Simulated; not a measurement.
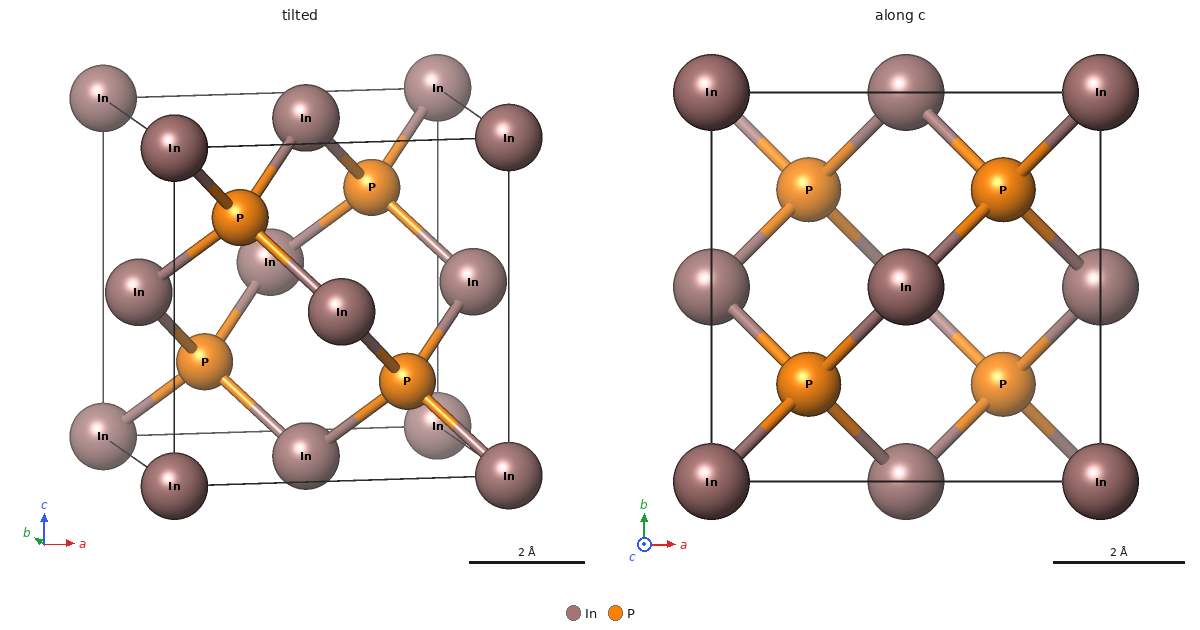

Ball-and-stick drawing of the structure, looking slightly off an axis and along the c axis. The conventional unit cell is drawn as a box. Cell: a = 5.96 Å, b = 5.96 Å, c = 5.96 Å, α = 90.00°, β = 90.00°, γ = 90.00°.

Its origin is a structure as deposited in the Crystallography Open Database. Earlier steps of the study, as a rule a relaxation of our own, may have changed the cell and positions, so they can lie some per cent off the listed ones. It went into a calculation with the program.

**State composition, symmetry and coordination.**

The solid is InP. The lattice is face-centred cubic and the space group F-43m (No. 216). Its structure type: zinc blende (sphalerite type). One cell contains 4 In, 4 P, 8 atoms in all. Each In atom has four P in a tetrahedral arrangement at about 2.6 Å around it. P is coordinated by four In in a tetrahedral arrangement at about 2.6 Å. The bonds build a three-dimensional framework.

Theory: DFT PBEsol, scalar-relativistic, plane waves, PAW. Numerical settings: E_cut = 420 eV, k-points about 0.18 Å⁻¹ apart, Gaussian smearing of 0.02 eV, no spin polarisation.

**Metal or not?**

A semiconductor at this level, with a gap of 0.35 eV, direct.

**How charged are the atoms, by the Bader scheme?**

In +0.83 e; P -0.83 e.

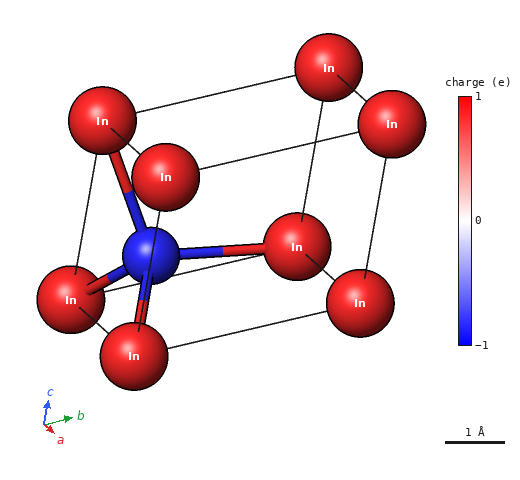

The atoms coloured by those charges. The run's cell of 2 atoms is drawn, so axes and origin can differ from the first picture.

**Has the structure come to rest?**

No. All forces vanish to within 0.01 eV/Å. The pressure is -2.5 GPa, so the cell would contract.

Timing: a run of the PBEsol single point behind this (2 atoms in its input) needed 40 s (wall time) on one thread of Intel Xeon at 2.7 GHz, with a peak memory of 0.38 GiB. The command was `dft run input.yaml --threads 1 --pin off --max-ram 2560MiB --backend cpu --events-out ev --progress --plain --runs-dir out`. The host was shared, and the program was a development build.
